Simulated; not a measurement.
InGaP2

Input

```
crystal:
  lattice:
    - [1.9999714905, 1.1546840784, 6.5446785004]
    - [-1.9999714905, 1.1546840784, 6.5446785004]
    - [0.0, -2.3093681569, 6.5446785004]
  atoms:
    - { symbol: In, position: [0.499753, 0.499753, 0.499753] }
    - { symbol: Ga, position: [0.999781, 0.999781, 0.999781] }
    - { symbol: P, position: [0.370042, 0.370042, 0.370042] }
    - { symbol: P, position: [0.880425, 0.880425, 0.880425] }
hamiltonian:
  xc: pbe
  pseudopotentials: { kind: paw }
kpoints:
  mp_grid: { grid: [8, 8, 8] }
scf:
  occupations: { method: fermi_dirac, width: 0.05 }
output:
  forces: true
  stress: true
  eigenvalues: true
  write_density: true
  write_potential: true
  elf: true
  volumetric_format: npy
```

Launched as:

```sh
dft run input.yaml --threads 2 --pin off --max-ram 5120MiB --backend cpu --events-out ev --progress --plain --runs-dir out
```

Below, planes, directions and counts refer to the conventional cell (a = 4.00 Å, b = 4.00 Å, c = 19.63 Å, α = 90.00°, β = 90.00°, γ = 120.00°).

Space group R3m; a structure from a database of computed crystals, not necessarily the ambient phase; computed pressure about 3 GPa in this cell.

These are results of Kohn-Sham DFT of a periodic cell, PBE, built-in PAW, not measurements.

What can the converged valence pseudo-density and electron localisation function tell about the bonding?

Ga–P (2.34 Å): ρ is about 0.55 e/Å³ halfway; the ELF peaks at about 0.90 in the valence shell of P, 0.8 Å from its nucleus, and is about 0.75 at the midpoint.
In–P (2.55 Å): the density is about 0.45 e/Å³ at the midpoint; the ELF peaks at about 0.90 in the valence shell of P, 0.8 Å from its nucleus, and is about 0.55 at the midpoint.

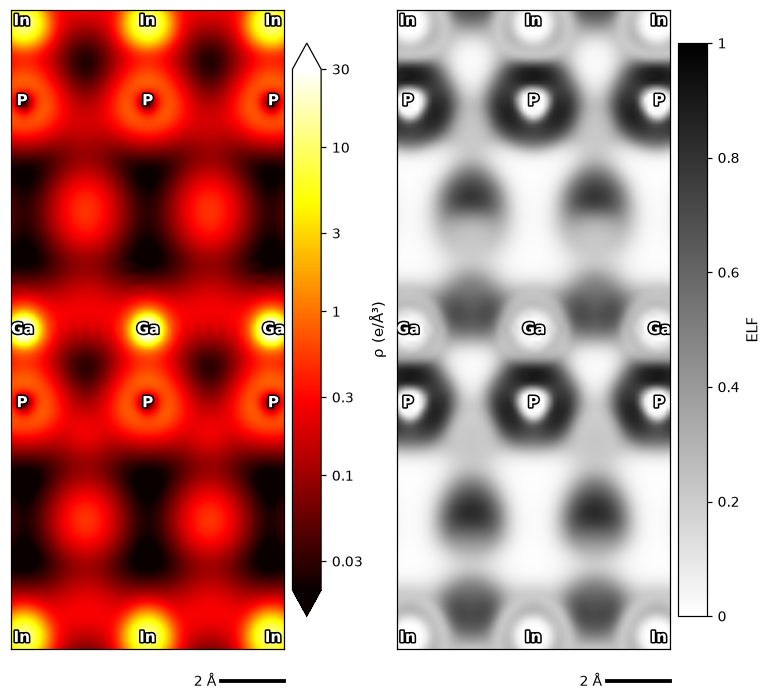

Computed valence pseudo-density and electron localisation function on the (010) plane of the conventional cell, in this order. 

Time and hardware: the PBE single point behind this (4 atoms in its input) took 7.9 s of wall time on 2 threads of Intel Xeon at 2.7 GHz, with a peak memory of 0.45 GiB. The host was shared, so the time is rough. The program was a development build.
